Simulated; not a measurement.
C

```yaml
crystal:
  lattice:
    - [3.54280, 0.00000, 0.00000]
    - [0.00000, 3.54280, 0.00000]
    - [0.00000, 0.00000, 3.54280]
  atoms:
    - { symbol: C, position: [0.25000, 0.25000, 0.25000] }
    - { symbol: C, position: [0.75000, 0.75000, 0.25000] }
    - { symbol: C, position: [0.75000, 0.25000, 0.75000] }
    - { symbol: C, position: [0.25000, 0.75000, 0.75000] }
    - { symbol: C, position: [0.00000, 0.00000, 0.00000] }
    - { symbol: C, position: [0.50000, 0.50000, 0.00000] }
    - { symbol: C, position: [0.50000, 0.00000, 0.50000] }
    - { symbol: C, position: [0.00000, 0.50000, 0.50000] }
```

Space group Fd-3m; computed pressure about −3 GPa in this cell.

These are results of Kohn-Sham DFT of a periodic cell, HSEsol, built-in PAW, not measurements.

### What can the converged valence pseudo-density and electron localisation function tell about the bonding?

C–C (1.53 Å): ρ is about 1.7 e/Å³ halfway; the ELF peaks at about 0.95 between the atoms (a covalent bond).

### Does the calculation give a band gap?

It is gapped, with a Kohn–Sham gap of 5.4 eV at the computed k-points, an upper bound to the gap of this method.

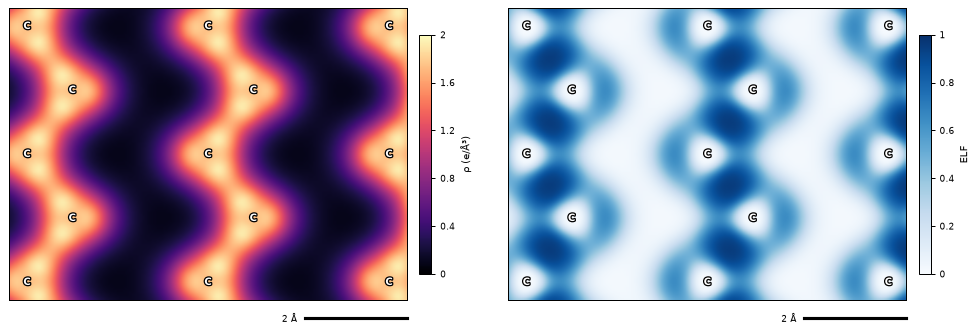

Computed valence pseudo-density and electron localisation function on the (101) plane of the conventional cell, in this order. 

In a PAW calculation such maps are meaningful between the atoms, not at the nuclei.

The HSEsol single point behind this (2 atoms in its input) took 4.1 s on 2 threads of Arm Neoverse V1, with a peak memory of 0.44 GiB. The command was `dft run input.yaml --threads 2 --pin off --max-ram 5632MiB --backend cpu --events-out ev --progress --plain --runs-dir out`. The host was shared, and the program was a development build.
